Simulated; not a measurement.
## Single-point calculation, with input and output: Nb$_{6}$N$_{6}$F (part 2 of 2)

The same run, continued: Nb$_{6}$N$_{6}$F (slab, 26 atoms in the cell); DFT PBE+D3(BJ), scalar-relativistic, plane waves, PAW, no spin polarisation; cutoff 420 eV, 4×4×1 k-mesh, Gaussian smearing of 0.1 eV. The structure derives from an entry of the Crystallography Open Database. It belongs to a series of runs on one base structure; here: the whole at its places in the relaxed adsorbed structure.

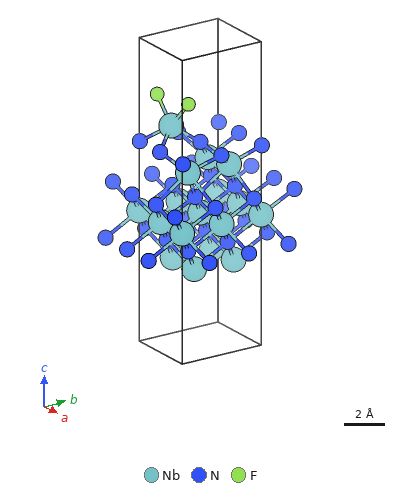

Figure 1. The input geometry (ball-and-stick view of the cell of the calculation, with the vacuum cut short, seen slightly off an axis; bonded neighbours outside the cell are drawn too). An atom can appear more than once, as a periodic image.

Output, continued:
```
  k-point 0: bands = ["-53.7540", "-53.7280", "-53.6009", "-53.5463", "-53.5411", "-53.5196", "-53.4827", "-53.2052", "-52.8769", "-52.7973", "-52.7930", "-52.7900", "-30.3419", "-30.3242", "-30.3078", "-30.1405", "-30.0952", "-30.0596", "-30.0426", "-29.8711", "-29.8667", "-29.7867", "-29.7790", "-29.7105", "-29.6980", "-29.6646", "-29.6485", "-29.6180", "-29.5782", "-29.5706", "-29.4630", "-29.4540", "-29.4229", "-29.3277", "-29.2450", "-29.2226", "-29.2079", "-29.1913", "-29.1695", "-29.0415", "-28.9819", "-28.9776", "-28.9736", "-28.7129", "-28.7040", "-28.6951", "-28.5584", "-28.5401", "-20.3677", "-20.2673", "-14.2053", "-13.7176", "-13.5878", "-13.5796", "-12.9796", "-12.4743", "-12.1999", "-12.0506", "-11.4278", "-11.1268", "-11.0672", "-10.9804", "-5.5237", "-5.4719", "-5.2814", "-5.0866", "-3.9234", "-3.8590", "-3.8560", "-3.7802", "-3.6583", "-3.6304", "-3.5680", "-3.5471", "-3.4869", "-3.4321", "-3.2617", "-3.2505", "-3.2314", "-3.0391", "-2.8496", "-2.8228", "-2.6542", "-2.5012", "-2.4220", "-2.2885", "-2.2610", "-2.2074", "-2.0345", "-1.8535", "-1.7749", "-1.7018", "-1.4764", "-1.1734", "-1.1653", "-0.9569", "-0.8062", "-0.6919", "-0.5924", "-0.4173", "-0.3180", "-0.2070", "0.1636", "0.2516", "0.3458", "0.3758", "0.4587", "1.7261", "1.7724", "1.8066", "1.9510", "2.4421", "2.5023", "2.5328", "2.7167", "2.7525", "2.8363", "3.3635", "3.3955", "3.4943", "3.7875", "3.8880", "3.9173", "4.0418", "4.2711", "4.3285", "4.3422", "4.3463", "4.3783", "4.4377", "4.4670", "4.5683", "4.6215", "4.6484", "4.7947", "4.9802", "5.0289", "5.0719", "5.0957", "5.1291", "5.2282"]
  k-point 1: bands = ["-53.7498", "-53.7280", "-53.5950", "-53.5552", "-53.5349", "-53.5208", "-53.4886", "-53.2058", "-52.8649", "-52.8057", "-52.7969", "-52.7900", "-30.2699", "-30.2538", "-30.2139", "-30.0942", "-30.0625", "-30.0462", "-30.0158", "-29.8641", "-29.8560", "-29.8017", "-29.7846", "-29.7734", "-29.7101", "-29.6904", "-29.6573", "-29.6286", "-29.5934", "-29.5773", "-29.5639", "-29.5005", "-29.4826", "-29.3207", "-29.2698", "-29.1941", "-29.1666", "-29.1457", "-29.1241", "-29.0289", "-28.9859", "-28.9782", "-28.9738", "-28.7689", "-28.7587", "-28.6765", "-28.6584", "-28.5653", "-20.3676", "-20.2673", "-13.9999", "-13.6077", "-13.5021", "-13.4854", "-13.0183", "-12.5308", "-12.3282", "-12.1226", "-11.4333", "-11.1789", "-11.1512", "-11.0223", "-5.1852", "-5.1287", "-5.0182", "-4.8142", "-4.1019", "-4.0040", "-3.9319", "-3.7578", "-3.6588", "-3.6189", "-3.5682", "-3.4331", "-3.4197", "-3.3730", "-3.2292", "-3.1765", "-3.1248", "-3.0066", "-2.9118", "-2.8255", "-2.6854", "-2.6041", "-2.5612", "-2.4621", "-2.4031", "-2.2345", "-2.1629", "-1.9911", "-1.9528", "-1.6569", "-1.5344", "-1.2408", "-1.1868", "-1.1118", "-0.8643", "-0.7080", "-0.5577", "-0.3575", "-0.2826", "-0.1885", "0.1244", "0.3559", "0.4214", "0.5281", "0.6176", "1.2014", "1.6425", "2.0752", "2.2233", "2.2755", "2.3496", "2.3646", "2.5550", "2.6955", "2.8570", "3.2356", "3.4845", "3.5257", "3.5661", "3.7124", "3.7986", "3.8622", "3.9620", "4.0350", "4.1115", "4.1703", "4.2924", "4.3422", "4.4295", "4.4784", "4.6130", "4.6771", "4.7494", "4.7768", "4.8112", "4.8960", "4.9867", "5.0598", "5.2411"]
  k-point 2: bands = ["-53.7456", "-53.7280", "-53.5803", "-53.5736", "-53.5277", "-53.5199", "-53.4973", "-53.2064", "-52.8389", "-52.8317", "-52.7970", "-52.7900", "-30.1913", "-30.1416", "-30.0897", "-30.0586", "-30.0313", "-29.9494", "-29.9317", "-29.8925", "-29.8702", "-29.8598", "-29.8400", "-29.8007", "-29.7884", "-29.7442", "-29.7084", "-29.6732", "-29.6130", "-29.5826", "-29.5677", "-29.5633", "-29.5282", "-29.3518", "-29.2835", "-29.1933", "-29.0962", "-29.0787", "-29.0113", "-29.0036", "-28.9789", "-28.9775", "-28.9010", "-28.8963", "-28.8428", "-28.8363", "-28.6279", "-28.6139", "-20.3676", "-20.2672", "-13.6383", "-13.5872", "-13.3768", "-13.3631", "-13.1359", "-12.6330", "-12.4601", "-12.2101", "-11.4029", "-11.3248", "-11.1764", "-11.0519", "-4.7570", "-4.6958", "-4.5562", "-4.4075", "-4.0951", "-4.0641", "-4.0334", "-3.7387", "-3.6863", "-3.5902", "-3.5693", "-3.5064", "-3.4674", "-3.3814", "-3.3617", "-3.2855", "-3.1834", "-3.1423", "-3.0722", "-2.8247", "-2.7422", "-2.6988", "-2.6564", "-2.5544", "-2.4916", "-2.3574", "-2.2169", "-2.1017", "-2.0301", "-1.6140", "-1.4200", "-1.3538", "-1.2339", "-1.1477", "-0.9874", "-0.6352", "-0.4935", "-0.4326", "-0.3109", "-0.1166", "0.1604", "0.4189", "0.6279", "0.8582", "1.0912", "1.1503", "1.5430", "1.5588", "1.5983", "1.6255", "2.1975", "2.5330", "2.7976", "2.9500", "3.0144", "3.1672", "3.1959", "3.2277", "3.2677", "3.5015", "3.6445", "3.7283", "3.7733", "3.8531", "3.8715", "4.0863", "4.1290", "4.2592", "4.3188", "4.3711", "4.5319", "4.5946", "4.6670", "4.7370", "4.8968", "4.9769", "5.0762", "5.2377", "5.2928"]
  k-point 9: bands = ["-53.7454", "-53.7279", "-53.5897", "-53.5615", "-53.5279", "-53.5240", "-53.4958", "-53.2065", "-52.8368", "-52.8344", "-52.7941", "-52.7923", "-30.1907", "-30.1436", "-30.0884", "-30.0564", "-30.0190", "-29.9562", "-29.9464", "-29.9079", "-29.8784", "-29.8528", "-29.8446", "-29.7946", "-29.7689", "-29.7557", "-29.6923", "-29.6743", "-29.6160", "-29.5827", "-29.5612", "-29.5573", "-29.5281", "-29.3490", "-29.2844", "-29.2064", "-29.0956", "-29.0862", "-29.0112", "-29.0033", "-28.9790", "-28.9768", "-28.8980", "-28.8942", "-28.8366", "-28.8346", "-28.6270", "-28.6215", "-20.3676", "-20.2670", "-13.6328", "-13.5869", "-13.3729", "-13.3658", "-13.1379", "-12.5800", "-12.4909", "-12.2324", "-11.4082", "-11.3536", "-11.1156", "-11.0940", "-4.7462", "-4.6695", "-4.5538", "-4.4136", "-4.0928", "-4.0605", "-4.0401", "-3.7580", "-3.6833", "-3.5936", "-3.5707", "-3.5098", "-3.4478", "-3.3682", "-3.3428", "-3.2971", "-3.1731", "-3.1561", "-3.0485", "-2.8429", "-2.7448", "-2.6798", "-2.6707", "-2.5191", "-2.4590", "-2.4189", "-2.2210", "-2.0680", "-1.9648", "-1.6676", "-1.5479", "-1.3048", "-1.2780", "-1.1331", "-1.0921", "-0.5984", "-0.5123", "-0.4350", "-0.3444", "-0.1471", "0.2231", "0.4774", "0.6331", "0.8386", "1.1097", "1.1439", "1.5498", "1.5565", "1.5964", "1.6280", "2.3210", "2.5839", "2.7825", "2.9613", "3.0001", "3.1397", "3.2020", "3.2398", "3.2810", "3.5324", "3.6218", "3.6565", "3.8110", "3.8731", "3.9344", "4.0811", "4.1172", "4.2689", "4.3387", "4.4297", "4.4710", "4.5173", "4.6833", "4.7456", "4.9093", "5.0673", "5.1278", "5.2493", "5.2762"]
```

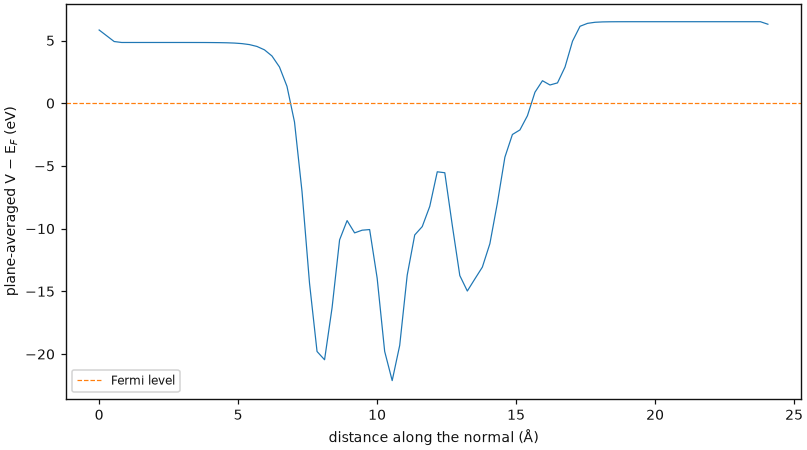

Figure 2. Plane average of the electrostatic potential energy of an electron across the cell, from the Fermi level. The vacuum level lies 6.50 eV above the Fermi level on the upper side and 4.84 eV on the lower.

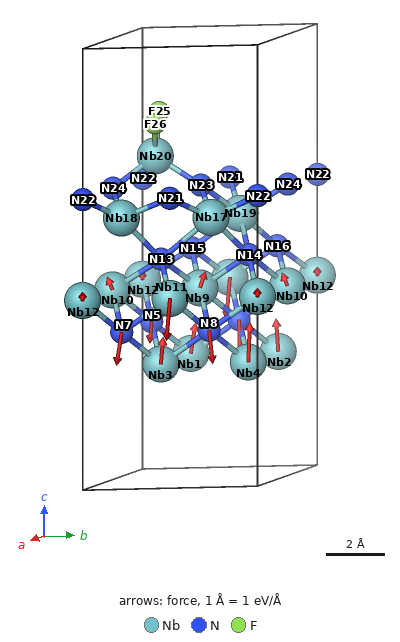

Figure 3. Forces on the atoms as red arrows (ball-and-stick view of the cell of the calculation, with the vacuum cut short, seen slightly off an axis; atoms are numbered from 1 in the order of the input); the smallest are left out. The largest act on Nb11 (1.54 eV/Å); Nb4 (1.44 eV/Å); N6 (1.28 eV/Å); N8 (1.22 eV/Å), among others. The geometry is not a stationary point of this energy.

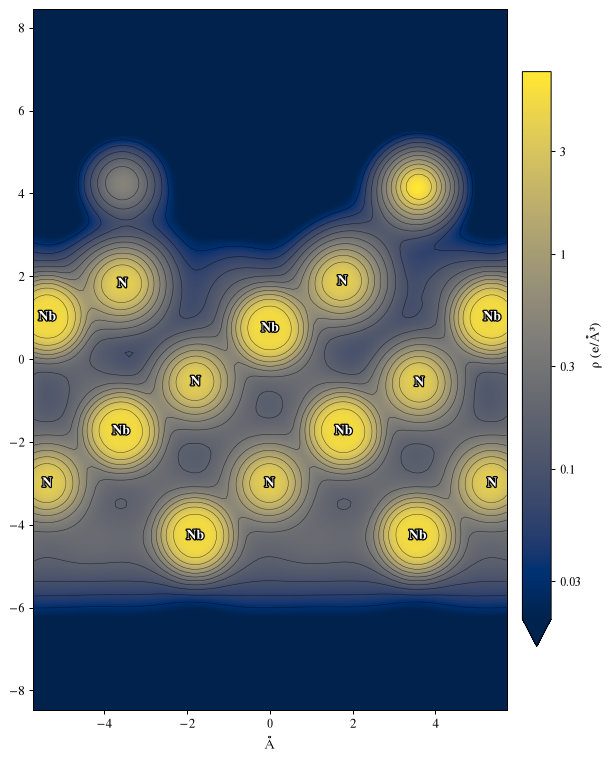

Figure 4. Valence charge density (pseudo) on the (110) plane of the calculation cell, a cut from vacuum to vacuum. Nb–N (1.98 Å): the density is about 0.99 e/Å³ at the midpoint. Nb–N (2.08 Å): the density is about 0.76 e/Å³ at the midpoint. Nb–N (2.08 Å): ρ at the midpoint is about 0.76 e/Å³. Nb–N (2.15 Å): ρ is about 0.64 e/Å³ halfway. The density dies away to nearly zero in the vacuum. The plotted fields are those of the smooth pseudo-waves, so they aren't physical inside the PAW spheres.

The PBE+D3(BJ) single point behind this (26 atoms in its input) needed 13 s (wall time) on 4 threads of AMD EPYC 9R45 (Zen 5), with a peak memory of 2.6 GiB. Launch command: `dft run input.yaml --threads 4 --pin off --max-ram 10240MiB --backend cpu --events-out ev --progress --plain --runs-dir out`. The host was shared, and the program was a development build.
